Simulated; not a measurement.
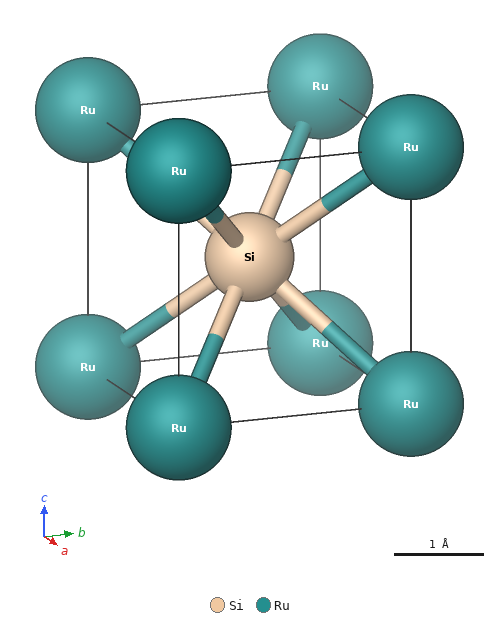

Figure 1. The starting structure (ball-and-stick view of the cell of the calculation, seen slightly off an axis). Near neighbours in the crystal (not all of them lie inside the picture): Si has 8 Ru at 2.50 Å; Ru has 8 Si at 2.50 Å.

# RuSi: geometry relaxation

System: RuSi (P4/mmm, 2 atoms in the cell).
Method: DFT, PBE, plane waves, norm-conserving potentials.

The structure derives from a Materials Project entry. The run did not end well.

The input
```yaml
crystal:
  lattice:
    - [2.8185309398, 0.0, 0.0]
    - [0.0, 2.8185309398, 0.0]
    - [0.0, 0.0, 3.0064330024]
  atoms:
    - { symbol: Si, position: [0.5, 0.5, 0.5] }
    - { symbol: Ru, position: [0.0, 0.0, 0.0] }
kpoints:
  mp_grid: { grid: [18, 18, 18] }
hamiltonian:
  xc: pbe
  pseudopotentials: { kind: nc, accuracy: standard }
scf:
  occupations: { method: gaussian, width: 0.1 }
  n_extra_bands: 32
output:
  forces: true
  eigenvalues: true
  stress: true
relax:
  adjacent_minimum: "off"
  f_tol: 0.008
  max_steps: 40
  cell: { stress_tol: 0.015, fix: [a, b, gamma] }
```

Launched with:
```bash
dft run input.yaml --threads 1 --pin off --max-ram 1331MiB --backend cpu --events-out ev --progress --plain --runs-dir out
```

The program's output
```
scf.n_extra_bands = 32 over 10 filled bands (N_el = 20.0): the run solves 42 bands
Engine: dft, aarch64-unknown-linux-gnu
Pseudopotentials: kind: nc
Pseudopotential: Si, nc, valence charge 4, recommended cutoff 489.804952 eV (normal), Si.nc.paw (PseudoDojo's, or run here from an input of PseudoDojo's; its table is named by hamiltonian.pseudopotentials.accuracy)
Pseudopotential: Ru, nc, valence charge 16, recommended cutoff 1142.878222 eV (normal), Ru.nc.paw (PseudoDojo's, or run here from an input of PseudoDojo's; its table is named by hamiltonian.pseudopotentials.accuracy)
Functional definition: PBE
  parameter kappa = 0.804
  parameter beta = 0.06672455060314922
  exchange = pbe_x(kappa = kappa, mu = beta*pi^2/3)
  correlation = pbe_c(beta = beta)
Crystal: 2 atoms, lattice volume = 23.883 Å³
Basis set: ecut = 1142.878222 eV, 2097 PW (Γ), exchange–correlation on 64×64×72 points (8 copies of the dense FFT grid, shifted against one another)
Bands: 42, of which v1, the nominal top of the filled ones, is band 10 counted from 1 (9 counted from 0)
Symmetry: 16 space group operations
Space group: P4/mmm (ITA 123), of the structure as read, at distance tolerance 2.9e-5 Å
k-points: 550 of 5832
Non-local potential: Si, projectors of the file, l = 0: 2, l = 1: 2, l = 2: 2
Non-local potential: Ru, projectors of the file, l = 0: 2, l = 1: 2, l = 2: 2
Initial density: superposition of atomic densities (chi_scale 0.1, normalization cell, long waves kept (reshape's long-wave potential 0.00 eV rms))
Initial wavefunctions: pseudopotential atomic-orbital guess
Functional: x = pbe(κ = 0.804, μ = 0.2195149727645171), c = pbe(β = 0.06672455060314922)
SCF iter   1: F=—  HF=-2867.631957 eV  |F-HF|=—  |Δ(HF+E_count)|=         —  Δρ=1.19e-1  dr2=3.62e0  ethr=3.10e-3  ⟨swp⟩=5.8  Hψ=123043  notcnv=0  defer=10525
preconditioner: auto → none  [metal: Δε(μ)=0.022 eV  Ē_g=34.967 eV  σ=0.100 eV  W_gap=0.12  n_scr=6 (ndim 8)  ℏωp=26.3 eV  f_vac=0.000  D(μ)=0.38/eV (n_scr^D=0)  sad-step TF]
SCF iter   2: F=—  HF=-2866.835121 eV  |F-HF|=—  |Δ(HF+E_count)|=   7.97e-1  Δρ=3.40e-2  dr2=1.27e-1  ethr=3.10e-3  ⟨swp⟩=2.0  Hψ=30699  notcnv=0  defer=14250
SCF iter   3: F=—  HF=-2866.812106 eV  |F-HF|=—  |Δ(HF+E_count)|=   2.30e-2  Δρ=1.42e-2  dr2=2.92e-2  ethr=6.34e-4  ⟨swp⟩=1.9  Hψ=13943  notcnv=0  defer=14342
SCF iter   4: F=—  HF=-2866.807162 eV  |F-HF|=—  |Δ(HF+E_count)|=   4.94e-3  Δρ=1.99e-3  dr2=2.39e-4  ethr=1.46e-4  ⟨swp⟩=2.0  Hψ=10622  notcnv=0  defer=14342
SCF iter   5: F=—  HF=-2866.807192 eV  |F-HF|=—  |Δ(HF+E_count)|=   3.02e-5  Δρ=2.89e-4  dr2=3.66e-6  ethr=1.20e-6  ⟨swp⟩=2.2  Hψ=14077  notcnv=0  defer=14342
SCF iter   6: F=—  HF=-2866.807196 eV  |F-HF|=—  |Δ(HF+E_count)|=   3.42e-6  Δρ=7.73e-5  dr2=2.24e-7  ethr=1.83e-8  ⟨swp⟩=2.2  Hψ=14345  notcnv=0  defer=14342
SCF iter   7: F=-2866.807196 eV  HF=-2866.807196 eV  |F-HF|=1.36e-10  |Δ(HF+E_count)|=   7.54e-8  Δρ=3.64e-6  dr2=7.03e-10  ethr=5.00e-10  ⟨swp⟩=13.2  Hψ=181002  notcnv=0
SCF 1 converged in 7 iterations: F = -2866.807196 eV  dr2 = 7.03e-10
relax step   1: F+E_penalty+E_count = -2866.80719595 eV  Δ(F+E_penalty+E_count) = +0.000e0 eV  max|allowed force component| = 1.215e-29 eV/Å  Δτ_max = 0.0000 Å  P = +18.009 GPa  Ω = 23.883 Å³  fix = [a, b, gamma]  reactions: a +26.254, b +26.254 GPa  (7 SCF iters, dr2 threshold 1.00e-7 eV, accepted)
Crystal: 2 atoms, lattice volume = 23.972 Å³
Initial density: handed on by an earlier stage of this run
Initial wavefunctions: those handed on with the density
iter 1 solved again at ethr=4.85e-7 eV; its pass at ethr=3.10e-3 eV (dr2=9.70e-5 eV) is discarded
SCF iter   1: F=—  HF=-2866.807558 eV  |F-HF|=—  |Δ(HF+E_count)|=         —  Δρ=7.37e-4  dr2=1.14e-4  ethr=4.85e-7  ⟨swp⟩=3.4  Hψ=107734  notcnv=0
preconditioner: auto → none  [metal: Δε(μ)=0.038 eV  Ē_g=35.189 eV  σ=0.100 eV  W_gap=0.21  n_scr=6 (ndim 8)  ℏωp=26.3 eV  f_vac=0.001  D(μ)=0.28/eV (n_scr^D=0)]
SCF iter   2: F=—  HF=-2866.807552 eV  |F-HF|=—  |Δ(HF+E_count)|=   5.25e-6  Δρ=6.00e-4  dr2=9.27e-5  ethr=4.85e-7  ⟨swp⟩=1.0  Hψ=23108  notcnv=0
SCF iter   3: F=—  HF=-2866.807533 eV  |F-HF|=—  |Δ(HF+E_count)|=   1.94e-5  Δρ=2.24e-4  dr2=3.84e-6  ethr=4.63e-7  ⟨swp⟩=1.0  Hψ=23076  notcnv=0
SCF iter   4: F=-2866.807533 eV  HF=-2866.807533 eV  |F-HF|=2.20e-8  |Δ(HF+E_count)|=   3.33e-7  Δρ=5.91e-5  dr2=1.88e-7  ethr=1.00e-9  ⟨swp⟩=6.8  Hψ=109154  notcnv=0
SCF 2 converged in 4 iterations: F = -2866.807533 eV  dr2 = 1.88e-7
relax step   2: F+E_penalty+E_count = -2866.80753260 eV  Δ(F+E_penalty+E_count) = -3.367e-4 eV  max|allowed force component| = 7.704e-32 eV/Å  Δτ_max = 0.0000 Å  P = +16.864 GPa  Ω = 23.972 Å³  energy of the carried Pulay correction = -2.170e-5 eV  fix = [a, b, gamma]  reactions: a +25.402, b +25.402 GPa  (4 SCF iters, dr2 threshold 2.00e-7 eV, accepted)
Crystal: 2 atoms, lattice volume = 23.961 Å³
iter 1 solved again at ethr=7.19e-9 eV; its pass at ethr=3.10e-3 eV (dr2=1.44e-6 eV) is discarded
SCF iter   1: F=—  HF=-2866.807543 eV  |F-HF|=—  |Δ(HF+E_count)|=         —  Δρ=6.88e-5  dr2=1.53e-6  ethr=7.19e-9  ⟨swp⟩=3.3  Hψ=79543  notcnv=0
preconditioner: auto → none  [metal: Δε(μ)=0.037 eV  Ē_g=35.197 eV  σ=0.100 eV  W_gap=0.20  n_scr=6 (ndim 8)  ℏωp=26.3 eV  f_vac=0.001  D(μ)=0.28/eV (n_scr^D=0)]
SCF iter   2: F=—  HF=-2866.807543 eV  |F-HF|=—  |Δ(HF+E_count)|=   1.14e-7  Δρ=6.75e-5  dr2=1.45e-6  ethr=7.19e-9  ⟨swp⟩=1.0  Hψ=23100  notcnv=0
```

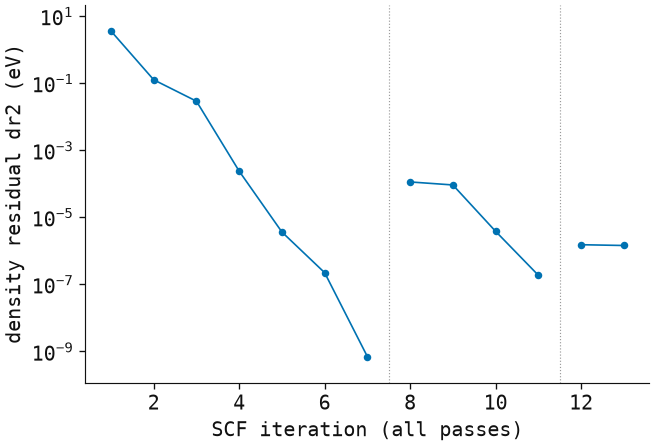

Figure 2. Convergence of the self-consistent field: density residual dr2 against the SCF iteration. Dotted lines part the SCF passes that the log prints in full.

Trajectory as extended XYZ (Å, eV, eV/Å), 2 frames, from step=1 to step=2
```
2
Lattice="2.8185 0.0000 0.0000 0.0000 2.8185 0.0000 0.0000 0.0000 3.0064" Properties=species:S:1:pos:R:3:forces:R:3 step=1 energy=-2866.80720 pressure_GPa=18.01
Si    1.4093    1.4093    1.5032    0.0000   0.0000   0.0000
Ru    0.0000    0.0000    0.0000    0.0000   0.0000   0.0000
2
Lattice="2.8185 0.0000 0.0000 0.0000 2.8185 0.0000 0.0000 0.0000 3.0176" Properties=species:S:1:pos:R:3:forces:R:3 step=2 energy=-2866.80753 pressure_GPa=16.86
Si    1.4093    1.4093    1.5088    0.0000   0.0000   0.0000
Ru    0.0000    0.0000    0.0000    0.0000   0.0000   0.0000
```

Outcome

```tsv
quantity	value
outcome	stopped at the time limit
space group (tolerance 0.01 Å)	P4/mmm (123)
final cell	a = 2.819 Å, b = 2.819 Å, c = 3.018 Å, α = 90.00°, β = 90.00°, γ = 90.00°
hardware	1 thread of an Arm (aarch64) CPU, shared host
wall time	6.1 min
peak memory	1.2 GiB
```

What went wrong

Settings noted for this run: hamiltonian.pseudopotentials set to {"kind": "nc", "accuracy": "standard"}; scf.n_extra_bands set to 32; basis.ecutwfc removed. The run was cut off by its time limit, so the output is incomplete.
